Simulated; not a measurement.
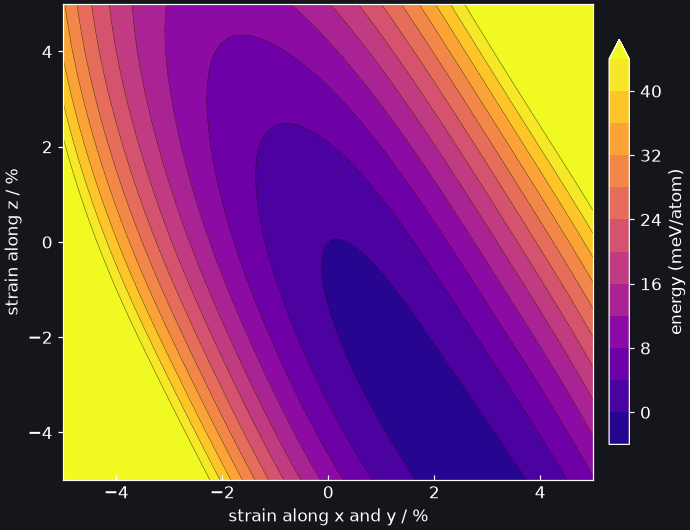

Energy landscape of Sn (I4/mmm, No. 139; 1 atom in the cell). 
- The cell is strained homogeneously, by one strain along x and y and another along z, with fractional coordinates fixed (x along [1 0 0], z along [0 0 1] of the conventional cell).
- The first coordinate is: strain along x and y; the second: strain along z.
- The grid has 5 × 5 points.
- Energies: meV/atom, counted from the unstrained cell.
- Level of theory: DFT PBEsol, scalar-relativistic, plane waves, PAW. Settings: cutoff 420 eV, k-mesh 26×26×26, gaussian smearing 0.15 eV, no spin polarisation.

In the figure: filled contours, one colour for all values above the top of the scale. Between grid points the surface is interpolated. 

Question: Describe this landscape.

Answer: The lowest grid point is at strain along x and y = 2.5 %, strain along z = −5.0 %, −1.8 meV/atom from the unstrained cell. It lies at the edge of the scanned range, so the true minimum may lie outside. Some other grid points that lie below all their computed neighbours, which need not make them true minima: strain along x and y = 0.0 %, strain along z = 0.0 % (1.8 meV/atom higher). The highest grid point, strain along x and y = −5.0 %, strain along z = −5.0 %, lies 126 meV/atom above the lowest.
